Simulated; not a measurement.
**Energy of GaSb along a shift of atoms along one path**

System: GaSb (4 atoms in the cell).
Method: DFT LDA, scalar-relativistic, plane waves, PAW, PAW set soft_1, no spin polarisation.

The 7 runs differ only in the geometry, by a shift of atoms along one path in a fixed cell. The shift s is measured from run 4: Ga1 moves along the Cartesian direction (0.00, 1.00, 0.00), and Ga2, Sb3 and Sb4 with it in fixed proportion. The structure derives from a Materials Project entry.

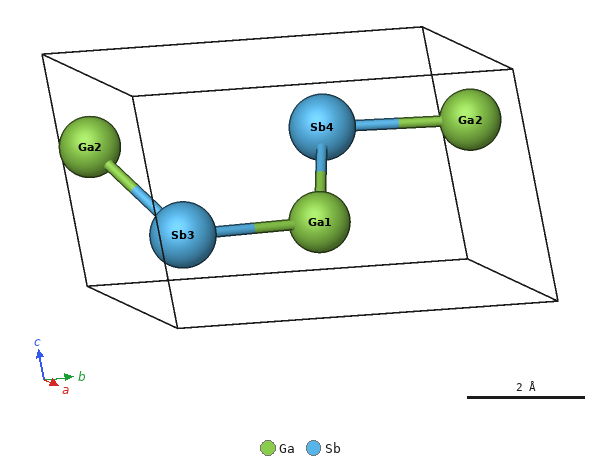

Figure 1. The structure of run 4 (ball-and-stick view of the cell of the calculation, set on other vectors, seen slightly off an axis; atoms are numbered from 1 in the order of the input).

**Input of run 4**
```yaml
crystal:
  lattice:
    - [4.261340881, 0.0, 0.0]
    - [-2.1306704405, 3.6904294572, 0.0]
    - [0.0, 0.0, 7.0280426172]
  atoms:
    - { symbol: Ga, position: [0.63482223, 0.3333333333, 0.5004759561] }
    - { symbol: Ga, position: [0.36517777, 0.6666666667, 0.0004759561] }
    - { symbol: Sb, position: [0.6978079145, 0.3333333333, 0.8744240439] }
    - { symbol: Sb, position: [0.3021920855, 0.6666666667, 0.3744240439] }
basis:
  ecutwfc: 420
kpoints:
  mp_grid: { grid: [9, 9, 6] }
hamiltonian:
  xc: lda
  pseudopotentials: { kind: paw, paw: { folder: soft_1 } }
scf:
  occupations: { method: gaussian, width: 0.03 }
output:
  forces: true
  stress: true
  eigenvalues: true
```

Command:
```bash
dft run input.yaml --threads 2 --pin off --max-ram 4096MiB --backend cpu --events-out ev --progress --plain --runs-dir out
```

Run 2 differs from it as follows:
```diff
-    - { symbol: Ga, position: [0.63482223, 0.3333333333, 0.5004759561] }
-    - { symbol: Ga, position: [0.36517777, 0.6666666667, 0.0004759561] }
-    - { symbol: Sb, position: [0.6978079145, 0.3333333333, 0.8744240439] }
-    - { symbol: Sb, position: [0.3021920855, 0.6666666667, 0.3744240439] }
+    - { symbol: Ga, position: [0.5980649903, 0.259818854, 0.5004759561] }
+    - { symbol: Ga, position: [0.4019350097, 0.740181146, 0.0004759561] }
+    - { symbol: Sb, position: [0.7337534808, 0.4052244659, 0.8744240439] }
+    - { symbol: Sb, position: [0.2662465192, 0.5947755341, 0.3744240439] }
```

**Results, with one run withheld**

| run | shift s of Ga1 (Å) | free energy per atom, from the lowest run given (meV) | pressure (GPa) | gap on the mesh (eV) | force along the path (eV/Å) |
| --- | --- | --- | --- | --- | --- |
| 1 | −0.4070 | 57.48 | −0.95 | 0.18 | 1.279 |
| 2 | −0.2713 | ? | ? | ? | ? |
| 3 | −0.1357 | 4.93 | −0.27 | 0.19 | 0.319 |
| 4 | 0.0000 | 0.00 | −0.15 | 0.09 | −0.014 |
| 5 | 0.1357 | 5.44 | −0.27 | 0.06 | −0.314 |
| 6 | 0.2713 | 22.54 | −0.57 | 0.25 | −0.716 |
| 7 | 0.4070 | 55.20 | −0.91 | 0.14 | −1.220 |

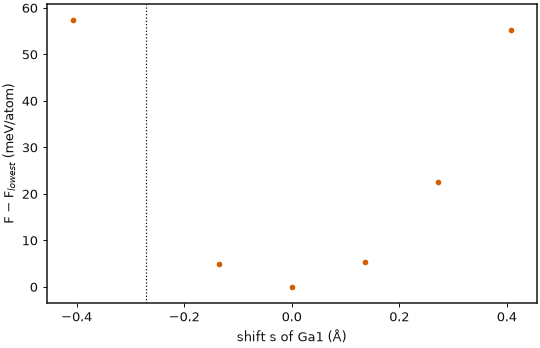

Figure 2. Free energy per atom of the runs given; the dotted line marks run 2.

Fit the runs given and predict run 2.

A cubic polynomial in the coordinate, fitted to the 6 runs given, misses them by at most 1.04 meV per atom. With x = s − 0.0452, it reads F = −0.37516 + 28.223 x + 344.12 x² − 1.3733 x³ (meV per atom). At run 2 it gives 25.21 meV per atom, and the run itself gives 22.91. The slope of the fit gives a force −dF/ds of 0.760 eV/Å along the path (summed over the atoms that move), and the printed forces give 0.761 eV/Å. The fit has its minimum at s = 0.0042 Å. The gap on the mesh lies between 0.06 eV (run 5) and 0.25 eV (run 6); run 2 has 0.20 eV. These are gaps of this functional on this mesh, which can miss the band edges; they aren't the measured gap.

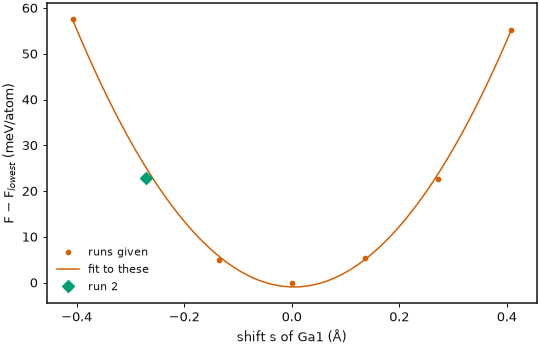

Figure 3. The fit and the withheld run.

**Output, shortened to warnings, some set-up lines, iterations and results (run 2)**
```
Warning: [file] the record states the generating functional pbe (its physics header spells it `PBE`), which answers neither for hamiltonian.xc's functional nor for the lda family's — results may be inconsistent (PPs are generated against a specific XC)
Warning: [file] the record states the generating functional pbe (its physics header spells it `PBE`), which answers neither for hamiltonian.xc's functional nor for the lda family's — results may be inconsistent (PPs are generated against a specific XC)
Basis set: ecut = 420 eV, 2153 PW (Γ)
Symmetry: 2 space group operations
k-points: 164 of 486 (time reversal used)
Initial density: superposition of atomic densities (chi_scale 0.1, normalization cell, long waves kept (reshape's long-wave potential 0.00 eV rms))
[...]
SCF iter   1: F=—  HF=-20086.335322 eV  |F-HF|=—  |Δ(HF+E_count)|=         —  Δρ=3.11e-2  dr2=8.82e-1  ethr=3.10e-3  ⟨swp⟩=7.0  Hψ=23417  notcnv=0
SCF iter   2: F=—  HF=-20086.161992 eV  |F-HF|=—  |Δ(HF+E_count)|=   1.73e-1  Δρ=1.76e-2  dr2=2.93e-1  ethr=1.58e-3  ⟨swp⟩=2.0  Hψ=7625  notcnv=0  defer=247
SCF iter   3: F=—  HF=-20086.082711 eV  |F-HF|=—  |Δ(HF+E_count)|=   7.93e-2  Δρ=1.74e-3  dr2=5.57e-3  ethr=5.22e-4  ⟨swp⟩=2.2  Hψ=7430  notcnv=0  defer=83
SCF iter   4: F=—  HF=-20086.082411 eV  |F-HF|=—  |Δ(HF+E_count)|=   3.00e-4  Δρ=1.25e-3  dr2=1.34e-3  ethr=9.94e-6  ⟨swp⟩=2.0  Hψ=10658  notcnv=0  defer=83
SCF iter   5: F=—  HF=-20086.082505 eV  |F-HF|=—  |Δ(HF+E_count)|=   9.40e-5  Δρ=4.60e-4  dr2=2.94e-4  ethr=2.39e-6  ⟨swp⟩=2.0  Hψ=8288  notcnv=0  defer=83
SCF iter   6: F=—  HF=-20086.082318 eV  |F-HF|=—  |Δ(HF+E_count)|=   1.86e-4  Δρ=1.40e-4  dr2=2.22e-5  ethr=5.26e-7  ⟨swp⟩=2.0  Hψ=8281  notcnv=0  defer=83
SCF iter   7: F=—  HF=-20086.082320 eV  |F-HF|=—  |Δ(HF+E_count)|=   2.32e-6  Δρ=3.28e-5  dr2=1.17e-6  ethr=3.96e-8  ⟨swp⟩=2.0  Hψ=8316  notcnv=0  defer=83
SCF iter   8: F=-20086.082321 eV  HF=-20086.082321 eV  |F-HF|=7.53e-9  |Δ(HF+E_count)|=   8.44e-7  Δρ=4.13e-6  dr2=2.51e-8  ethr=1.79e-10  ⟨swp⟩=6.8  Hψ=25992  notcnv=0
SCF 1 converged in 8 iterations: F = -20086.082321 eV  dr2 = 2.51e-8
SCF converged after 8 iterations
Free energy (F): -20086.082321 eV
Harris-Foulkes:  -20086.082321 eV  (|F-HF|=7.53e-9)
Internal energy: -20086.082321 eV  (E = F + TS)
E sigma→0 (E₀):  -20086.082321 eV
Fermi energy:    8.125622 eV
--- Per-component energies (eV) ---
  E_band       = -512.154588
  E_kinetic    = 554.895064
  E_local      = -6654.286588  (includes V_loc(G=0)·N_el)
  E_nonlocal   = 605.448605
  E_hartree    = 3408.810967
  E_xc         = -322.918070
  E_vxc        = -295.047488  (∫ρ·V_xc dr)
  E_paw        = -12622.348778  (= ΣΔE_a)
  E_vpaw       = -1540.784189  (= ΣTr[D̂ρ^β])
  E_aug_tail   = -0.000177  (compensation charges beyond the density's cutoff)
  E_ewald      = -5060.257930
  E_core_change = 4.574584  (= ΣΔE_core)
  E_smearing   = -0.000000  (= −TS)
  E_closure    = 0.000000  (closes the sum)
  Σ components = -20086.082321   (vs F -20086.082321, Δ=0.00e0)
--- Forces (eV/Å), atoms counted from 1 ---
  atom   1  Ga     0.03284936     0.15607511     0.26329775
  atom   2  Ga    -0.03284936    -0.15607511     0.26329775
  atom   3  Sb    -0.13770643    -0.22972765    -0.26330192
  atom   4  Sb     0.13770643     0.22972765    -0.26330192
  max |Σ_I F_I| component: 8.33e-6 eV/Å
--- Stress (GPa, compression-positive) ---
        0.692996      -0.064219       0.000000
       -0.064219      -0.720770       0.000000
        0.000000       0.000000      -1.699659
  P = ⅓ Tr σ = -0.5758 GPa (-5.758 kbar)
```

The program warns: the PAW datasets were made with another functional.

Time and hardware: 7 timed runs behind this (LDA single point; inputs of 4 atoms) needed 49 to 52 s of wall time each (median 49 s), on 2 threads of Arm Neoverse N1. The hosts were shared, and the program was a development build.
